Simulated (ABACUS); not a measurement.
This input was run:

INPUT:
```
INPUT_PARAMETERS
suffix              KF
calculation         nscf
basis_type          pw
pseudo_dir          ./
symmetry            -1
dft_functional      wc
ecutwfc             84.0
pseudo_rcut         10
nspin               1
nbands              18
ks_solver           dav
smearing_method     fd
smearing_sigma      0.00367493
scf_thr             1e-08
scf_nmax            100
mixing_type         broyden
mixing_beta         0.7
init_chg            file
pw_diag_thr         1e-07
out_band            1
kpar                4
```

STRU:
```
ATOMIC_SPECIES
K 39.0983 K.upf
F 18.9984 F.upf

LATTICE_CONSTANT
1.8897261246

LATTICE_VECTORS
0.0000000000 2.6718500000 2.6718500000
2.6718500000 0.0000000000 2.6718500000
2.6718500000 2.6718500000 0.0000000000

ATOMIC_POSITIONS
Cartesian

K
0.0
1
0.0000000000 0.0000000000 0.0000000000 1 1 1

F
0.0
1
2.6718500000 2.6718500000 2.6718500000 1 1 1
```

KPT:
```
K_POINTS
12
Line
0.00000000 0.00000000 0.00000000 10 // G
0.50000000 0.00000000 0.50000000 10 // X
0.50000000 0.25000000 0.75000000 10 // W
0.37500000 0.37500000 0.75000000 10 // K
0.00000000 0.00000000 0.00000000 10 // G
0.50000000 0.50000000 0.50000000 10 // L
0.62500000 0.25000000 0.62500000 10 // U
0.50000000 0.25000000 0.75000000 10 // W
0.50000000 0.50000000 0.50000000 10 // L
0.37500000 0.37500000 0.75000000 1 // K
0.62500000 0.25000000 0.62500000 10 // U
0.50000000 0.00000000 0.50000000 1 // X
```

System: rocksalt KF, space group Fm-3m (No. 225), 2 atoms in the primitive cell.

Computed with ABACUS 3.10.1: WC, PseudoDojo NC SR 0.4.1 PBEsol standard, no spin polarisation, no spin-orbit coupling, 1143 eV cutoff, Fermi-Dirac smearing of 0.05 eV.

What does the calculation give for the electronic structure? The path is Γ–X–W–K–Γ–L–U–W–L–K|U–X.

The bands leave a gap. The gap along this path is 6.19 eV and direct: both edges lie at Γ. At X the top valence band lies only 0.05 eV lower. Three bands meet at the valence-band top at Γ: it is triply degenerate (spin aside). The top valence band spans 0.4 eV and the lowest conduction band 3.6 eV. The direct gaps are 6.19 eV at Γ, 9.45 eV at L and 9.92 eV at W.

The density is read from an earlier self-consistent run, whose mesh may be coarse. The potentials were made for another functional. LDA, GGA and most meta-GGA functionals understate gaps.

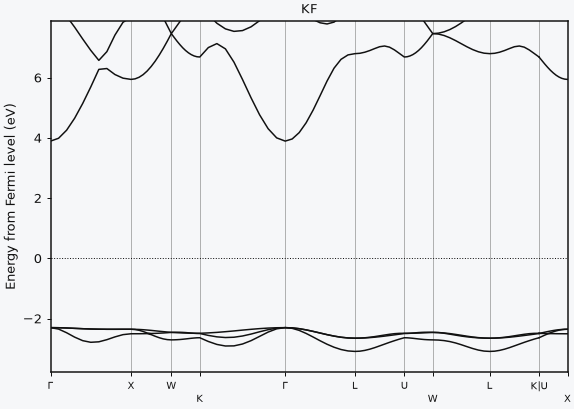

Band structure. Energies are counted from the Fermi level.

Cost: the ABACUS run behind this (2 atoms in its input, one SCF iteration) took 5.4 s of wall time on 4 MPI ranks of AMD EPYC 9R45 (Zen 5). The command was `OMP_NUM_THREADS=1 mpirun -np 4 abacus > log`. The host was shared with other jobs.
